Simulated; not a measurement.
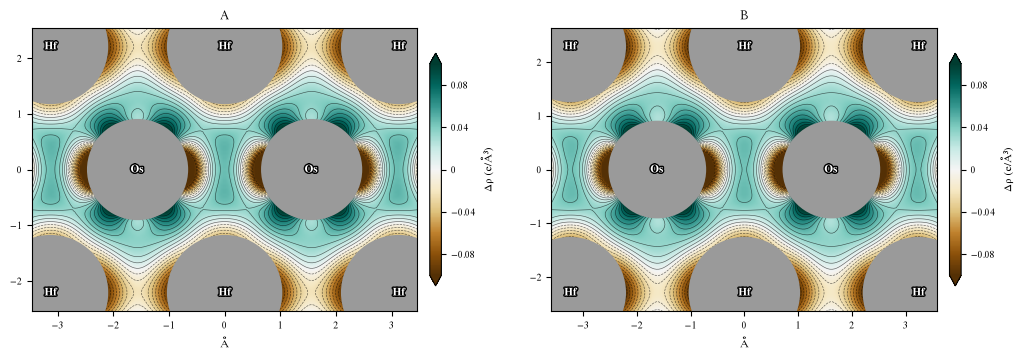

HfOs: deformation density on the (011̄) plane of the conventional cell at two volumes, with the same fractional coordinates and one colour scale. Grey discs cover the cores. Panel A has 90 % of the volume of panel B.

Space group Pm-3m.

Method: DFT r2SCAN, scalar-relativistic, plane waves, PAW.

### What changes between the database cell and the scaled one?

From B to A, Hf–Os goes from 2.81 to 2.71 Å, and Δρ at its midpoint stays at +0.03 e/Å³.
- From B to A, Os–Os goes from 3.24 to 3.13 Å, and Δρ at its midpoint from +0.04 to +0.05 e/Å³.
- The pressure is 1 GPa in B and 32 GPa in A.
- The rearranged charge is 0.33 e an atom in B and 0.30 e in A.

Run times: 30 s (base cell) and 32 s (scaled cell), on 1 thread of Arm Neoverse N1, with other jobs on the host.
